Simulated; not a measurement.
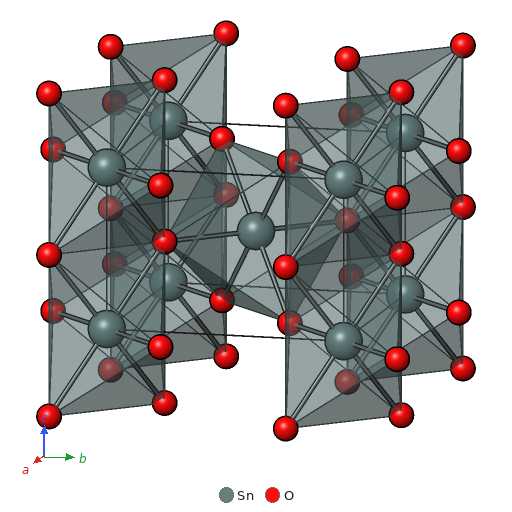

System: SnO₂, space group P4_2/mnm (No. 136). The picture shows the cell.

The given structure:
```xyz
6
Lattice="4.7687 0.0000 0.0000 0.0000 4.7701 0.0000 0.0000 0.0000 3.2120" Properties=species:S:1:pos:R:3 pbc="T T T"
Sn    2.3843    2.3850    1.6060
Sn    0.0000    0.0000    0.0000
O     1.4602    1.4613    0.0000
O     3.8445    0.9237    1.6060
O     0.9241    3.8463    1.6060
O     3.3084    3.3088    0.0000
```

Method: energy, stress and cell of a relaxed crystal along a series of strains, atoms and what the cell freedom names relaxed within the symmetry; plane waves with PAW datasets, Γ-centred k mesh; energies extrapolated to zero smearing. Level: PBEsol, no spin polarisation.

- wave cutoff: 420 eV
- k mesh: 6×6×8
- occupations: Gaussian
- smearing width: 0.02 eV
- strain kind: biaxial in the ab plane
- cell freedom: length and tilt of c free

Predict the energy change and band gap against strain. The strain takes the values −6, −4, −2, 0, 2, 4, 6 %.

The energy rises on both sides of the starting structure, which is therefore the lowest of these points. The energy change is 87.49 meV/atom at strain −6 % and 67.19 meV/atom at 6 %; the lowest computed point is at strain 0 % (0.00 meV/atom), and no other minimum shows. The band gap stays open and runs from 1.499 eV at strain −6 % to 0.573 eV at 6 %.

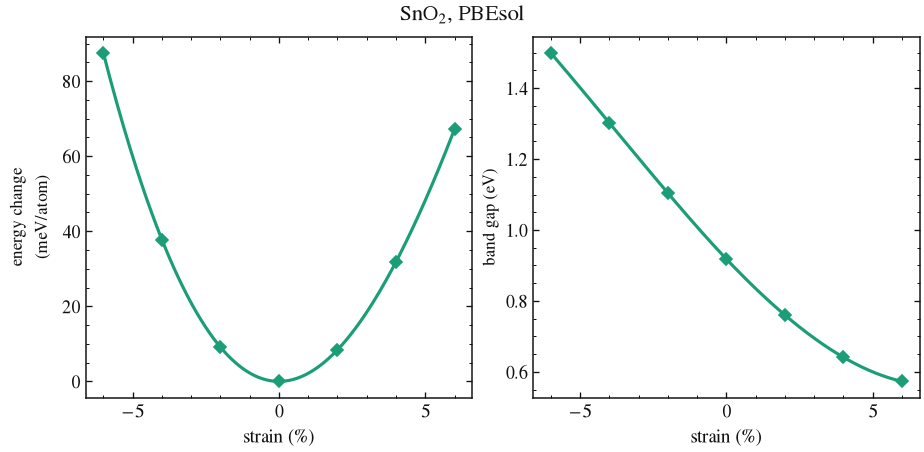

Caveats: a crossing between the sampled k points may be missed; coarse k mesh.

Wall time of the runs with 6 atoms in the input: PBEsol single point, 11 s on one thread of Arm Neoverse V1; PBEsol cell relaxation (6 runs), 53 to 61 s each on one thread of Arm Neoverse V2. Launch command: `dft run input.yaml --threads 1 --pin off --max-ram 2560MiB --backend cpu --events-out ev --progress --plain --runs-dir out`. The times give a sense of scale, and aren't a controlled comparison. The hosts were shared, and the program was a development build.
